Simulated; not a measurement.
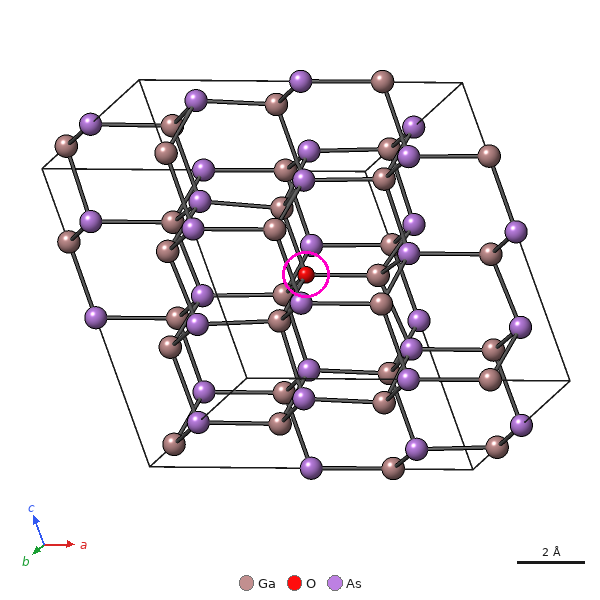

A ball-and-stick rendering, viewed from a general direction. The parallelepiped is the supercell. The host is GaAs, in a cell of 32 sites, and the cell carries a charge of +1. A ring marks the defect's site.

Question: What defect is present?

Answer: Oxygen on an arsenic site (a substitutional impurity). It is bonded to four Ga in a tetrahedral arrangement at about 2.2 Å.

The atoms were relaxed in the host's cell with DFT PBEsol, scalar-relativistic, plane waves, PAW.

Run time: a run of the PBEsol relaxation behind this took 35 s of wall time on 8 threads of Arm Neoverse V2. Shared machine; development build.
